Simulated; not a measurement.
Si₇NO₁₆ (charge +1): geometry relaxation (part 1 of 3)

System: Si₇NO₁₆ (defect cell, 24 atoms in the cell, total charge +1).
Method: DFT, PBE, plane-wave PAW, default files, scalar-relativistic, no spin polarisation.

The structure derives from a Materials Project entry. It belongs to a series of runs on one base structure; here: N on a Si site, charge +1, ions relaxed. Figures and captions count atoms from 1; the log counts them from 0 in places.

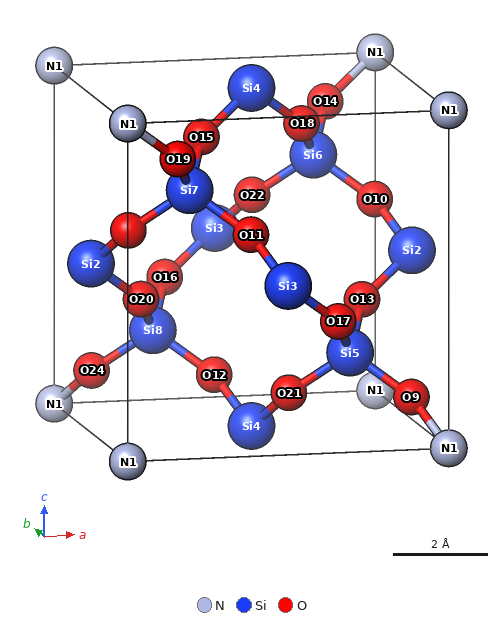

Fig. 1: The input geometry (ball-and-stick view of the reduced cell, seen slightly off an axis; atoms are numbered from 1 in the order of the input).

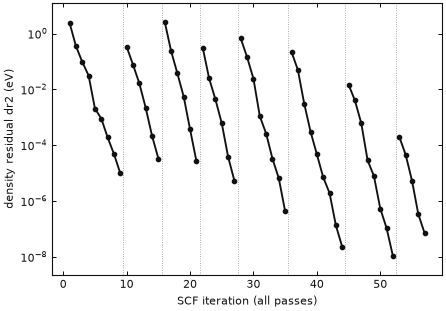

Fig. 2: Convergence of the self-consistent field: density residual dr2 against the SCF iteration. The dotted lines part the SCF passes of the relaxation: geometry steps, rejected trials and re-solves on a re-selected basis. The 8 passes take 5 to 9 iterations each, 57 in all.

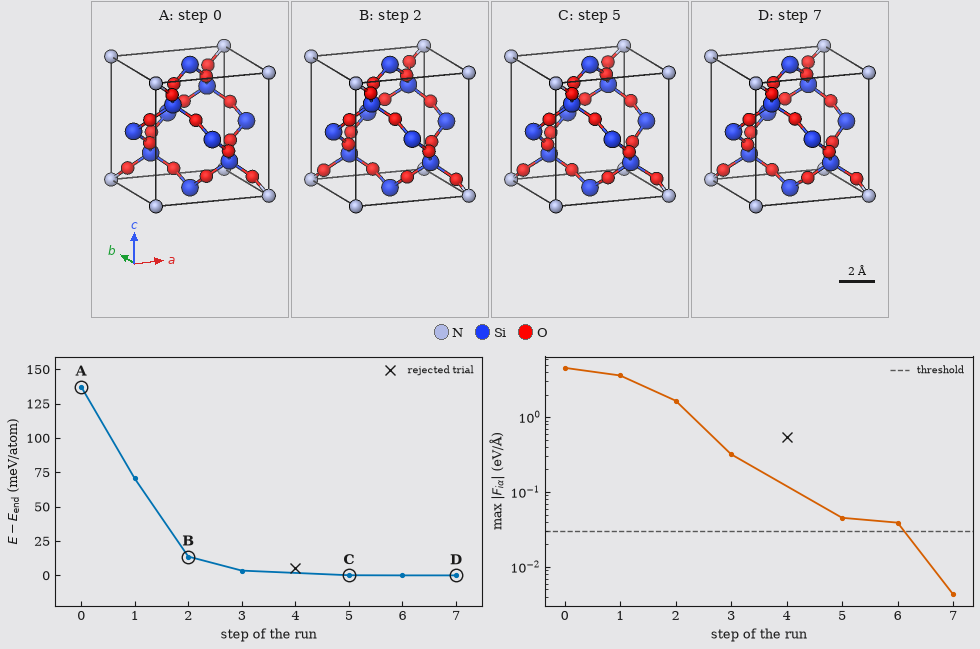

Fig. 3: Frames of the relaxation (ball-and-stick view of the reduced cell, seen slightly off an axis) above the curves, on which the letters mark them (the first geometry is step 0 here and step 1 in the log).

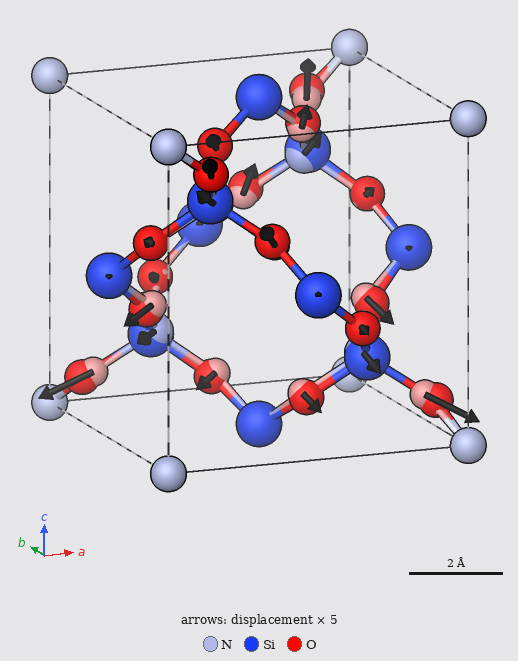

Fig. 4: Start (faint) and end (solid) with the displacements as black arrows, magnified 5 times (ball-and-stick view of the reduced cell, seen slightly off an axis). The largest moves, 0.27 Å, are those of O9, O14, O19 and O24. Largest moves by element: O 0.27 Å, Si 0.13 Å. N stays in place. The cell stays as it was. Among the contacts that change: N1–O14 1.612 → 1.407 Å, Si5–O9 1.612 → 1.775 Å, Si2–O10 1.612 → 1.637 Å, Si2–O13 1.612 → 1.629 Å. Among the angles that change: N1–O14–Si6 145.4° → 136.0°, O12–Si4–O21 110.9° → 118.9°, O10–Si2–O13 108.7° → 116.7°. Over 7 geometry steps the energy falls by 137 meV per atom. The largest force component goes from 4.5 to 0.0043 eV/Å. The line search rejected the trial step at point 4 (counted from 0) and went back. (Atoms are counted from 1 in the order of the input.)

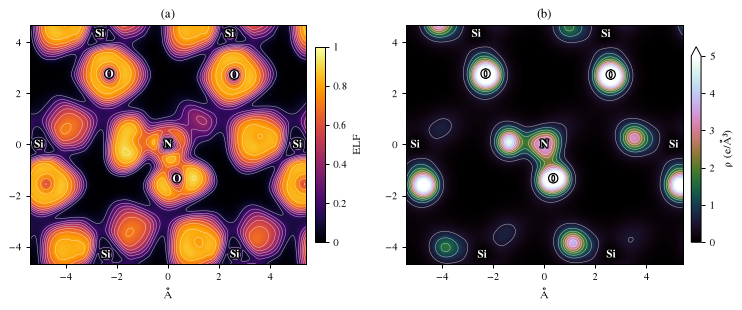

Fig. 5: (a) electron localisation function; (b) valence charge density (pseudo) on the (11̄0) plane of the calculation cell. The section cuts through N, Si and O sites. Away from the nuclei the density in this plane falls to 0.002 e/Å³ at its lowest. The plotted fields are those of the smooth pseudo-waves, so they aren't physical inside the PAW spheres.

The input that produced these results follows, with the program's output.

### The input
```yaml
crystal:
  lattice:
    - [0.0, 0.0, 7.3113424844]
    - [4.9545809254, -4.9545809254, 0.0]
    - [4.9545809254, 4.9545809254, -7.3113424844]
  atoms:
    - { symbol: "N", position: [0.0, 0.0, 0.0] }
    - { symbol: Si, position: [0.0, 0.0, 0.5] }
    - { symbol: Si, position: [0.5, 0.5, 0.0] }
    - { symbol: Si, position: [0.5, 0.5, 0.5] }
    - { symbol: Si, position: [0.5, 0.75, 0.25] }
    - { symbol: Si, position: [0.5, 0.75, 0.75] }
    - { symbol: Si, position: [0.0, 0.25, 0.25] }
    - { symbol: Si, position: [0.0, 0.25, 0.75] }
    - { symbol: O, position: [0.298393065, 0.923393065, 0.173393065] }
    - { symbol: O, position: [0.298393065, 0.923393065, 0.673393065] }
    - { symbol: O, position: [0.798393065, 0.423393065, 0.173393065] }
    - { symbol: O, position: [0.798393065, 0.423393065, 0.673393065] }
    - { symbol: O, position: [0.798393065, 0.826606935, 0.423393065] }
    - { symbol: O, position: [0.798393065, 0.826606935, 0.923393065] }
    - { symbol: O, position: [0.298393065, 0.326606935, 0.423393065] }
    - { symbol: O, position: [0.298393065, 0.326606935, 0.923393065] }
    - { symbol: O, position: [0.451606935, 0.673393065, 0.076606935] }
    - { symbol: O, position: [0.451606935, 0.673393065, 0.576606935] }
    - { symbol: O, position: [0.951606935, 0.173393065, 0.076606935] }
    - { symbol: O, position: [0.951606935, 0.173393065, 0.576606935] }
    - { symbol: O, position: [0.451606935, 0.576606935, 0.326606935] }
    - { symbol: O, position: [0.451606935, 0.576606935, 0.826606935] }
    - { symbol: O, position: [0.951606935, 0.076606935, 0.326606935] }
    - { symbol: O, position: [0.951606935, 0.076606935, 0.826606935] }
total_charge: 1
kpoints:
  mp_grid: { grid: [4, 4, 4] }
scf:
  occupations: { method: fermi_dirac, width: 0.01 }
hamiltonian:
  xc: pbe
  pseudopotentials: { kind: paw }
output:
  forces: true
  stress: true
  populations: true
  efg:
    quadrupole_moments_barn: { "N": 0.02044, O: -0.02558 }
    contact_densities: true
  write_density: true
  write_potential: true
  elf: true
  volumetric_format: npy
relax:
  f_tol: 0.03
  max_steps: 40
```

Launch command:
```bash
dft run input.yaml --threads 1 --pin off --max-ram 3072MiB --backend cpu --events-out ev --progress --plain --runs-dir out
```

### What the program printed
```
Warning: output.stress: scf.convergence.dr2_threshold = 1e-7 eV (the SCF's general default) is looser than the 2.4e-9 eV advised for a printed stress (1e-10 eV for each atom of the cell: 24). What an SCF threshold leaves in a stress goes as its square root, and in the free energy as the threshold itself, and one threshold admits the most on a small cell: of the crystals measured, under no hybrid functional and no lock of the moments, on runs that ended without the residual-converged pass, on stresses that held no estimate of that error, the worst erred by over 100 MPa in a component at 1e-7 eV an atom and by under 5 at 1e-10. Every solve of this run answers to scf.convergence.dr2_threshold, and the tensor of one is reported: a single SCF on the reported geometry and on this run's grids (its basis.xc_grid and basis.ecutrho_ratio typed), with scf.convergence.dr2_threshold at 2.4e-9 eV or tighter, prints it and tightens no other solve. Else set scf.convergence.dr2_threshold to 2.4e-9 eV or tighter. The threshold is an SCF's pass mark: one that does not reach it within its budget of iterations ends unconverged, or closes short of it on a stop that the run arms, and scf.convergence.dr2_threshold's page says what that costs each kind of run
Engine: dft, aarch64-unknown-linux-gnu
Pseudopotentials: kind: paw
Pseudopotential: N, paw, valence charge 5, recommended cutoff 420 eV (normal), N.paw
Pseudopotential: Si, paw, valence charge 4, recommended cutoff 420 eV (normal), Si.paw
Pseudopotential: O, paw, valence charge 6, recommended cutoff 420 eV (normal), O.paw
Functional definition: PBE
  parameter kappa = 0.804
  parameter beta = 0.06672455060314922
  exchange = pbe_x(kappa = kappa, mu = beta*pi^2/3)
  correlation = pbe_c(beta = beta)
Crystal: 24 atoms, lattice volume = 358.956 Å³
Basis set: ecut = 420 eV, 7029 PW (Γ), exchange–correlation on 100×96×144 points (8 copies of the dense FFT grid, shifted against one another)
Bands: 88, of which v1, the nominal top of the filled ones, is band 64 counted from 1 (63 counted from 0)
Symmetry: 4 space group operations
Space group: P-4 (ITA 81), of the structure as read, at distance tolerance 7.1e-5 Å
k-points: 18 of 64 (time reversal used)
Non-local potential: N, projectors of the file, l = 0: 2, l = 1: 2, l = 2: 1
Non-local potential: Si, projectors of the file, l = 0: 2, l = 1: 2, l = 2: 2
Non-local potential: O, projectors of the file, l = 0: 2, l = 1: 2, l = 2: 1
PAW form: soft (Blöchl's): semilocal exchange-correlation on the pseudo side does not see the compensation charge
PAW one-centre angular grid: N, 110 points (default); XC on 64 Gauss nodes
PAW one-centre angular grid: Si, 110 points (default); XC on 64 Gauss nodes
PAW one-centre angular grid: O, 110 points (default); XC on 64 Gauss nodes
Initial density: superposition of atomic densities (neutral atoms scaled as one to the charged cell's electrons: chi_scale 0, normalization atom), corrected by the library's trained network
Initial wavefunctions: pseudopotential atomic-orbital guess
Functional: x = pbe(κ = 0.804, μ = 0.2195149727645171), c = pbe(β = 0.06672455060314922)
SCF iter   1: F=—  HF=-13928.280870 eV  |F-HF|=—  |Δ(HF+E_count)|=         —  Δρ=2.54e-2  dr2=2.39e0  ethr=1.77e-3  ⟨swp⟩=6.9  Hψ=7619  notcnv=0  defer=186
preconditioner: auto → Resta (q_TF=auto, 2.297 Å⁻¹)  ε∞=2.9  [insulator: Δε(μ)=1.874 eV  Ē_g=16.032 eV  σ=0.010 eV  W_gap=1.00  n_scr=80 (ndim 8)  ℏωp=22.2 eV  f_vac=0.261  D(μ)=0.00/eV (n_scr^D=0)  ε∞_Penn≈2.9]
SCF iter   2: F=—  HF=-13927.743807 eV  |F-HF|=—  |Δ(HF+E_count)|=   5.37e-1  Δρ=1.24e-2  dr2=3.57e-1  ethr=1.77e-3  ⟨swp⟩=3.9  Hψ=3094  notcnv=0  defer=360
SCF iter   3: F=—  HF=-13927.680234 eV  |F-HF|=—  |Δ(HF+E_count)|=   6.36e-2  Δρ=5.92e-3  dr2=9.58e-2  ethr=2.79e-4  ⟨swp⟩=3.0  Hψ=2094  notcnv=0  defer=360
SCF iter   4: F=—  HF=-13927.664462 eV  |F-HF|=—  |Δ(HF+E_count)|=   1.58e-2  Δρ=3.01e-3  dr2=3.13e-2  ethr=7.49e-5  ⟨swp⟩=2.1  Hψ=2195  notcnv=0  defer=360
SCF iter   5: F=—  HF=-13927.657287 eV  |F-HF|=—  |Δ(HF+E_count)|=   7.18e-3  Δρ=6.48e-4  dr2=2.04e-3  ethr=2.45e-5  ⟨swp⟩=2.0  Hψ=2024  notcnv=0  defer=360
SCF iter   6: F=—  HF=-13927.657496 eV  |F-HF|=—  |Δ(HF+E_count)|=   2.09e-4  Δρ=5.00e-4  dr2=8.97e-4  ethr=1.59e-6  ⟨swp⟩=2.0  Hψ=2181  notcnv=0  defer=360
SCF iter   7: F=—  HF=-13927.657385 eV  |F-HF|=—  |Δ(HF+E_count)|=   1.12e-4  Δρ=1.90e-4  dr2=1.89e-4  ethr=7.01e-7  ⟨swp⟩=2.7  Hψ=2337  notcnv=0  defer=360
SCF iter   8: F=—  HF=-13927.657375 eV  |F-HF|=—  |Δ(HF+E_count)|=   9.66e-6  Δρ=9.46e-5  dr2=4.81e-5  ethr=1.48e-7  ⟨swp⟩=2.1  Hψ=1999  notcnv=0  defer=360
SCF iter   9: F=-13927.657360 eV  HF=-13927.657368 eV  |F-HF|=8.03e-6  |Δ(HF+E_count)|=   6.97e-6  Δρ=4.12e-5  dr2=9.72e-6  ethr=1.76e-8  ⟨swp⟩=10.6  Hψ=11189  notcnv=0
SCF 1 converged in 9 iterations: F = -13927.657360 eV  dr2 = 9.72e-6
  Residual-converged pass: ⟨swp⟩=1.0  Hψ=1656  notcnv=0  max |occ|·‖R‖ = 7.0e-9 eV (tolerance 1.0e-8 eV)  dr2=9.72e-6  dr2_onsite=1.93e-7  max |Δocc| = 0.0e0
  greatest PAW one-centre occupation: 0.866 electrons in one spin orbital (limit 2), on the O atom at site 23 (counted from 0), in its partial waves of l = 0
relax step   1: F+E_penalty+E_count = -13927.65735992 eV  Δ(F+E_penalty+E_count) = +0.000e0 eV  max|allowed force component| = 4.545e0 eV/Å  Δτ_max = 0.0000 Å  (9 SCF iters, dr2 threshold 2.25e-5 eV, accepted)
Initial density: handed on by an earlier stage of this run
Initial wavefunctions: those handed on with the density
iter 1 solved again at ethr=2.64e-4 eV; its pass at ethr=3.10e-3 eV (dr2=3.37e-1 eV) is discarded
SCF iter   1: F=—  HF=-13929.325418 eV  |F-HF|=—  |Δ(HF+E_count)|=         —  Δρ=1.82e-2  dr2=3.37e-1  ethr=2.64e-4  ⟨swp⟩=1.0  Hψ=5697  notcnv=0  defer=359
preconditioner: auto → Resta (q_TF=auto, 2.297 Å⁻¹)  ε∞=2.9  [insulator: Δε(μ)=1.805 eV  Ē_g=15.882 eV  σ=0.010 eV  W_gap=1.00  n_scr=80 (ndim 8)  ℏωp=22.2 eV  f_vac=0.265  D(μ)=0.00/eV (n_scr^D=0)  ε∞_Penn≈2.9]
SCF iter   2: F=—  HF=-13929.269402 eV  |F-HF|=—  |Δ(HF+E_count)|=   5.60e-2  Δρ=8.60e-3  dr2=7.68e-2  ethr=2.63e-4  ⟨swp⟩=2.0  Hψ=1867  notcnv=0  defer=359
SCF iter   3: F=—  HF=-13929.264275 eV  |F-HF|=—  |Δ(HF+E_count)|=   5.13e-3  Δρ=2.48e-3  dr2=1.64e-2  ethr=6.00e-5  ⟨swp⟩=2.0  Hψ=2297  notcnv=0  defer=359
SCF iter   4: F=—  HF=-13929.261593 eV  |F-HF|=—  |Δ(HF+E_count)|=   2.68e-3  Δρ=8.43e-4  dr2=2.19e-3  ethr=1.28e-5  ⟨swp⟩=3.0  Hψ=2217  notcnv=0  defer=359
SCF iter   5: F=—  HF=-13929.261349 eV  |F-HF|=—  |Δ(HF+E_count)|=   2.44e-4  Δρ=2.64e-4  dr2=2.18e-4  ethr=1.71e-6  ⟨swp⟩=2.0  Hψ=2161  notcnv=0  defer=359
SCF iter   6: F=-13929.261366 eV  HF=-13929.261371 eV  |F-HF|=4.94e-6  |Δ(HF+E_count)|=   2.22e-5  Δρ=9.77e-5  dr2=3.31e-5  ethr=7.81e-8  ⟨swp⟩=9.8  Hψ=12343  notcnv=0
SCF 2 converged in 6 iterations: F = -13929.261366 eV  dr2 = 3.31e-5
[... from here on the iterations of each SCF are left out, up to the last one ...]
relax step   2: F+E_penalty+E_count = -13929.26136642 eV  Δ(F+E_penalty+E_count) = -1.604e0 eV  max|allowed force component| = 3.593e0 eV/Å  Δτ_max = 0.0888 Å  (6 SCF iters, dr2 threshold 1.00e-4 eV, accepted)
preconditioner: auto → Resta (q_TF=auto, 2.297 Å⁻¹)  ε∞=2.9  [insulator: Δε(μ)=4.926 eV  Ē_g=16.029 eV  σ=0.010 eV  W_gap=1.00  n_scr=80 (ndim 8)  ℏωp=22.0 eV  f_vac=0.265  D(μ)=0.00/eV (n_scr^D=0)  ε∞_Penn≈2.9]
SCF 3 converged in 6 iterations: F = -13930.625152 eV  dr2 = 2.69e-5
relax step   3: F+E_penalty+E_count = -13930.62515170 eV  Δ(F+E_penalty+E_count) = -1.364e0 eV  max|allowed force component| = 1.657e0 eV/Å  Δτ_max = 0.1948 Å  (6 SCF iters, dr2 threshold 1.00e-4 eV, accepted)
preconditioner: auto → Resta (q_TF=auto, 2.297 Å⁻¹)  ε∞=2.9  [insulator: Δε(μ)=4.691 eV  Ē_g=16.092 eV  σ=0.010 eV  W_gap=1.00  n_scr=80 (ndim 8)  ℏωp=22.2 eV  f_vac=0.262  D(μ)=0.00/eV (n_scr^D=0)  ε∞_Penn≈2.9]
SCF 4 converged in 6 iterations: F = -13930.870683 eV  dr2 = 5.21e-6
relax step   4: F+E_penalty+E_count = -13930.87068295 eV  Δ(F+E_penalty+E_count) = -2.455e-1 eV  max|allowed force component| = 3.192e-1 eV/Å  Δτ_max = 0.0632 Å  (6 SCF iters, dr2 threshold 1.00e-4 eV, accepted)
preconditioner: auto → Resta (q_TF=auto, 2.297 Å⁻¹)  ε∞=2.9  [insulator: Δε(μ)=4.918 eV  Ē_g=16.128 eV  σ=0.010 eV  W_gap=1.00  n_scr=80 (ndim 8)  ℏωp=22.2 eV  f_vac=0.262  D(μ)=0.00/eV (n_scr^D=0)  ε∞_Penn≈2.9]
SCF 5 converged in 8 iterations: F = -13930.825999 eV  dr2 = 4.21e-7
relax step   5: F+E_penalty+E_count = -13930.82599902 eV  Δ(F+E_penalty+E_count) = +4.468e-2 eV  max|allowed force component| = 5.480e-1 eV/Å  Δτ_max = 0.1266 Å  (8 SCF iters, dr2 threshold 6.37e-6 eV, rejected (line search))
preconditioner: auto → Resta (q_TF=auto, 2.297 Å⁻¹)  ε∞=2.9  [insulator: Δε(μ)=4.962 eV  Ē_g=16.131 eV  σ=0.010 eV  W_gap=1.00  n_scr=80 (ndim 8)  ℏωp=22.2 eV  f_vac=0.262  D(μ)=0.00/eV (n_scr^D=0)  ε∞_Penn≈2.9]
SCF 6 converged in 9 iterations: F = -13930.951501 eV  dr2 = 2.25e-8
relax step   6: F+E_penalty+E_count = -13930.95150111 eV  Δ(F+E_penalty+E_count) = -8.082e-2 eV  max|allowed force component| = 4.527e-2 eV/Å  Δτ_max = 0.0607 Å  (9 SCF iters, accepted)
preconditioner: auto → Resta (q_TF=auto, 2.297 Å⁻¹)  ε∞=2.9  [insulator: Δε(μ)=4.831 eV  Ē_g=16.112 eV  σ=0.010 eV  W_gap=1.00  n_scr=80 (ndim 8)  ℏωp=22.2 eV  f_vac=0.262  D(μ)=0.00/eV (n_scr^D=0)  ε∞_Penn≈2.9]
SCF 7 converged in 8 iterations: F = -13930.953990 eV  dr2 = 1.05e-8
  greatest PAW one-centre occupation: 0.863 electrons in one spin orbital (limit 2), on the O atom at site 23 (counted from 0), in its partial waves of l = 0
relax step   7: F+E_penalty+E_count = -13930.95399010 eV  Δ(F+E_penalty+E_count) = -2.489e-3 eV  max|allowed force component| = 3.901e-2 eV/Å  Δτ_max = 0.0195 Å  (8 SCF iters, accepted)
```

Timing: the run behind this (24 atoms in its input) took 8.4 min of wall time on one thread of Arm Neoverse V1. The host was shared, so the time is rough. The program was a development build.
